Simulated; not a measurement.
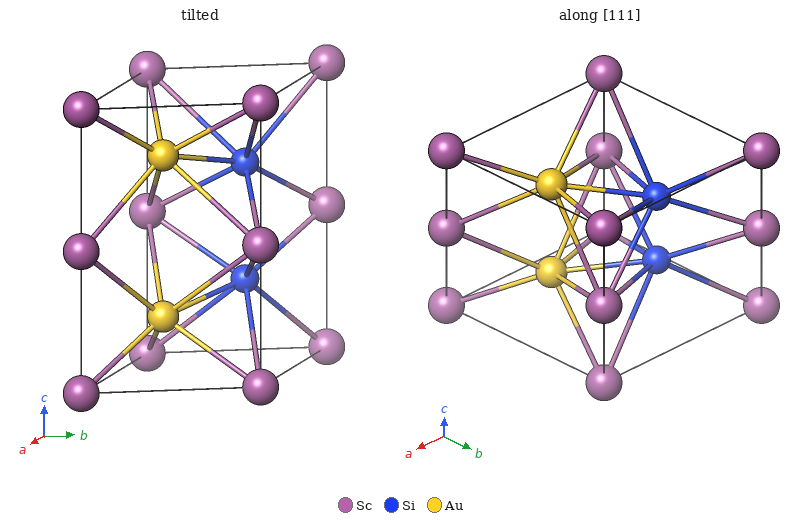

The image is a ball-and-stick drawing of a crystal, viewed slightly off an axis and along [111]. Thin lines show the conventional unit cell, with boundary atoms drawn in all their periodic places.

Give a description of the structure.

Chemical formula ScSiAu. It is primitive hexagonal, space group P-6m2 (No. 187). In the cell are 2 Sc, 2 Si, 2 Au, which makes 2 formula units. Sc bonds to six Si and six Au. The Si atoms are each bonded to six Sc and three Au. Not all metal-metal contacts are counted. The bonds build a three-dimensional framework.

It goes back to a structure as deposited in the Crystallography Open Database. Earlier steps of the study may have refined or changed the cell and positions. The program was used for an electronic-structure calculation on it.

The PBE single point behind this (6 atoms in its input) took 11 s of wall time on one thread (processor not recorded). The program was a development build.
